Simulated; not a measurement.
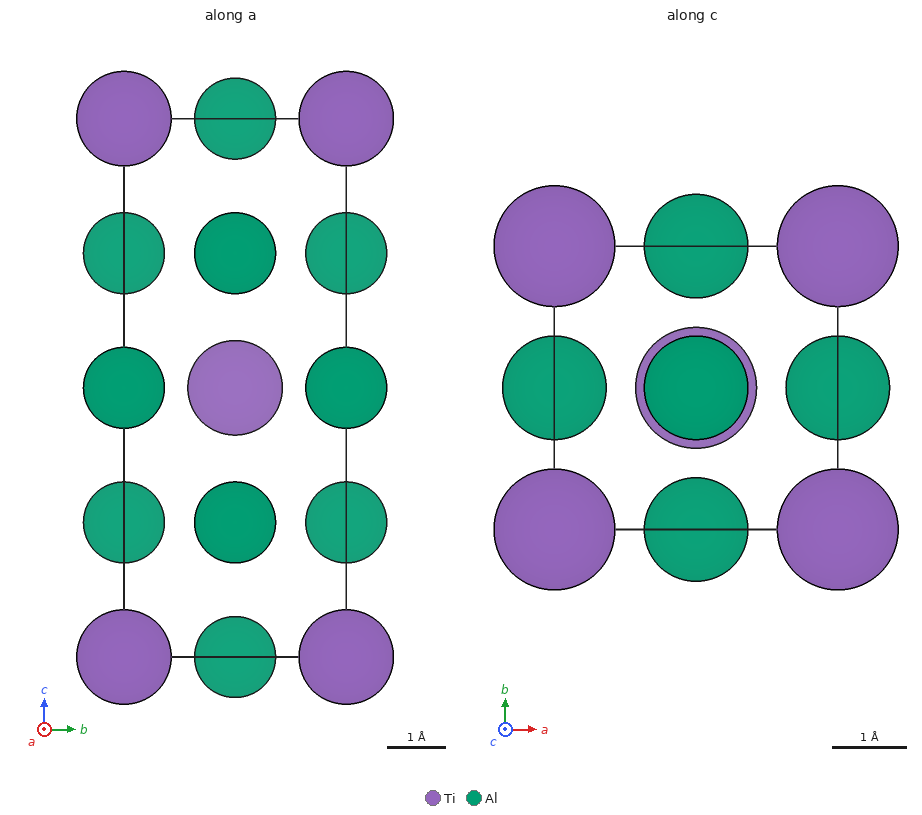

Shown here is a spheres-only view of the crystal, taken along the a axis and along the c axis. The lines enclose the conventional unit cell; boundary atoms appear with their images.

TiAl$_{3}$, space group I4/mmm (No. 139), a = 3.85 Å, b = 3.85 Å, c = 9.31 Å, α = 90.00°, β = 90.00°, γ = 90.00°.

All computed values are from DFT PBE, scalar-relativistic, plane waves, PAW. Settings: a kinetic-energy cutoff of 420 eV, k-points about 0.13 Å⁻¹ apart, Gaussian smearing of 0.15 eV, no spin polarisation.

> Is the electronic structure metallic or gapped?

No gap: in this calculation bands cross the Fermi level.

> How far is the cell from zero pressure?

The computed pressure is -6.1 GPa (stretched: it would shrink). The stress isn't hydrostatic: its largest component is 13.7 GPa in size.

It goes back to a structure listed in the Materials Project. The cell was then strained or its atoms displaced on purpose. It was run through an electronic-structure code as a DFT input.

At this level of theory the run's own cell isn't at rest (stretched, at -6 GPa), so its distances can differ from those at equilibrium, the more so the softer the solid.

Run time: the PBE single point behind this (4 atoms in its input) took 18 s on 2 threads of Arm Neoverse V1, with a peak memory of 0.69 GiB. The command was `dft run input.yaml --threads 2 --pin off --max-ram 5120MiB --backend cpu --events-out ev --progress --plain --runs-dir out`. The host was shared, so the time is rough. The program was a development build.
